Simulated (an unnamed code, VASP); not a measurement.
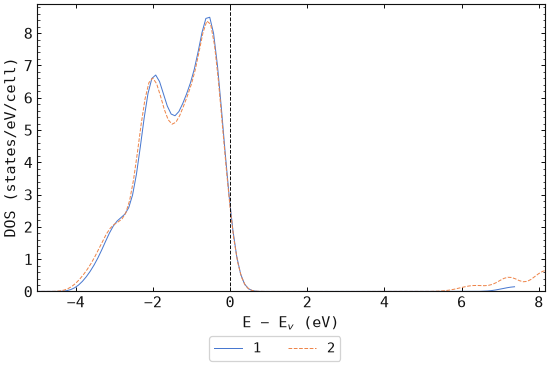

Total densities of states of cubic perovskite-type NaMgF3, space group Pm-3m, 5 atoms in the cell (cubic a = 3.951 Å), by two methods on the same cell. The DOS curves are built from the levels of the k mesh with Gaussians 0.55 eV wide, which also blur the band edges; ripples of that width can come from the mesh. Each is counted from its own valence-band top.

### Which curve is which? The methods: r2SCAN (VASP), LDA (unnamed-code LAPW).

1 is r2SCAN (VASP); 2 is LDA (unnamed-code LAPW). r2SCAN (VASP) gives a gap of 6.84 eV and LDA (unnamed-code LAPW) gives a gap of 5.62 eV.

Settings. r2SCAN (VASP): VASP PAW PBE potentials, release 64 (Mg, Na_pv, F), no spin polarisation, no spin-orbit coupling, 8×8×8 k mesh, 520 eV cutoff, Gaussian smearing of 0.02 eV (VASP). LDA (unnamed-code LAPW): all-electron LAPW, no spin polarisation, no spin-orbit coupling, 7×7×7 k mesh, Fermi-Dirac smearing of 0.05 eV (unnamed code).

Gaps are the smallest over all k points computed. The two runs differ in program as well. The cell is at −6 GPa in LDA (unnamed-code LAPW) and −4 GPa in r2SCAN (VASP). LDA, GGA and most meta-GGA functionals understate gaps. NaMgF3 is cubic only at high temperature; at room temperature it is distorted. r2SCAN (VASP): the PAW data sets were made with another functional.

Time and hardware:

- unnamed code: 4.2 s of wall time on 4 threads of an Intel Xeon Platinum 8488C (Sapphire Rapids), started by `dft run input.yaml --threads 4 --pin off --max-ram 12288MiB --backend cpu --events-out ev --progress --plain --runs-dir out`.

Each time is that of a single run on a host shared with other jobs, which can slow it. A run may also have computed things that aren't shown. The unnamed code was a development build. These times show the scale of the cost.
